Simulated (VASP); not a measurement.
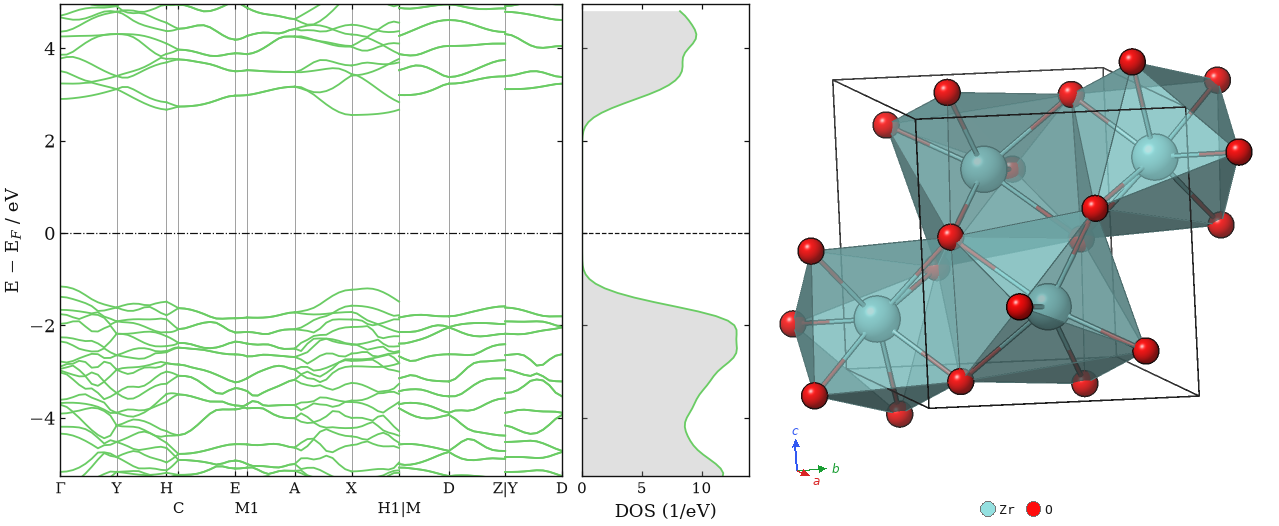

Band structure and density of states, beside the structure. Energies are counted from the Fermi level. The DOS curve is built from the levels of the k mesh with Gaussians 0.55 eV wide, which also blur the band edges; ripples of that width can come from the mesh.

System: monoclinic ZrO2, space group P2_1/c (No. 14), 12 atoms in the cell.

```cif
data_structure
_symmetry_space_group_name_H-M 'P 1'
_symmetry_Int_Tables_number 1
_cell_length_a 5.1487
_cell_length_b 5.2023
_cell_length_c 5.3231
_cell_angle_alpha 90.000
_cell_angle_beta 99.164
_cell_angle_gamma 90.000
_cell_volume 140.76
loop_
_atom_site_label
_atom_site_type_symbol
_atom_site_fract_x
_atom_site_fract_y
_atom_site_fract_z
_atom_site_occupancy
Zr1 Zr 0.27620 0.46030 0.70900 1
Zr2 Zr 0.72380 0.96030 0.79100 1
Zr3 Zr 0.72380 0.53970 0.29100 1
Zr4 Zr 0.27620 0.03970 0.20900 1
O1 O 0.06940 0.16850 0.84630 1
O2 O 0.93060 0.66850 0.65370 1
O3 O 0.93060 0.83150 0.15370 1
O4 O 0.06940 0.33150 0.34630 1
O5 O 0.44900 0.74410 0.97920 1
O6 O 0.55100 0.24410 0.52080 1
O7 O 0.55100 0.25590 0.02080 1
O8 O 0.44900 0.75590 0.47920 1
```

Method: BLYP, VASP PAW PBE potentials, release 64 (Zr_sv, O), no spin polarisation, no spin-orbit coupling, 5×5×5 k mesh, 520 eV cutoff, Fermi-Dirac smearing of 0.05 eV (VASP).

Q: Metal, semiconductor or insulator, and what is the gap?

A: The material is gapped. The gap along this path is 3.71 eV, from the valence-band top at Γ to the conduction-band bottom at X; the smallest direct gap, between X and H1, is only slightly larger at 3.76 eV. At X the top valence band lies only 0.07 eV lower.

Q: How much do the top valence band and the lowest conduction band disperse along the path?

A: The top valence band spans 0.7 eV and the lowest conduction band 0.8 eV.

Q: How many bands meet at the valence-band top?

A: The top valence level at Γ is a single band, not degenerate (spin aside).

Q: What are the direct gaps at X, M1 and Γ?

A: The direct gaps are 3.78 eV at X, 4.81 eV at M1 and 4.06 eV at Γ.

The PAW data sets were made with another functional. LDA, GGA and most meta-GGA functionals understate gaps. In reduced coordinates of the cell that was run, Y is (0, 0, 0.5), H is (−0.434, 0, 0.571), C is (−0.5, 0, 0.5), E is (−0.5, 0.5, 0.5), M1 is (−0.566, 0.5, 0.429), A is (−0.5, 0.5, 0), X is (−0.5, 0, 0), H1 is (−0.566, 0, 0.429), M is (−0.434, 0.5, 0.571), D is (0, 0.5, 0.5) and Z is (0, 0.5, 0).

The BLYP band structure behind this (12 atoms in its input) needed 19 min of wall time on one MPI rank of AMD EPYC 9R45 (Zen 5). Launch command: `mpirun -np 1 vasp_std > vasp.out`. The host was shared with other jobs, which can slow a run.
